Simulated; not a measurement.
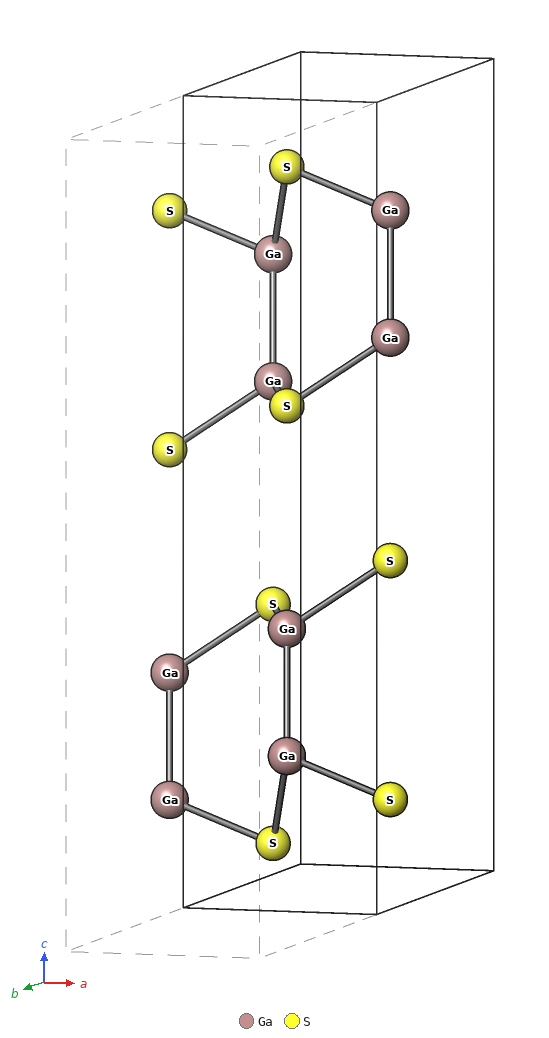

A ball-and-stick rendering, viewed from a general direction. A 1×2×1 array of cells is drawn; the conventional unit cell has the solid edges.

GaS, space group P6_3/mmc (No. 194), a = 3.58 Å, b = 3.58 Å, c = 15.56 Å, α = 90.00°, β = 90.00°, γ = 120.00°.

Theory: DFT, PBE with spin-orbit coupling, plane waves, PAW. Numerical settings: cutoff 420 eV, the zone sampled with 12×12×2 points, no moments seeded, so the run stays non-magnetic, spinor wavefunctions.

Does it come out as a metal, or with a gap?

Answer. A semiconductor at this level, with a gap of 1.62 eV, indirect; the smallest direct gap is 1.76 eV.

What pressure does the calculation give for this cell?

Answer. The computed pressure is 3.1 GPa (compressed: it would expand).

It goes back to a structure as deposited in the Crystallography Open Database. Earlier steps of the study may have refined or changed the cell and positions. The program was used for an electronic-structure calculation on it.

Timing: the run behind this (8 atoms in its input) took 52 s (wall time) on 4 threads of Arm Neoverse V1, with a peak memory of 1.6 GiB. The host was shared with other jobs. The program was a development build.
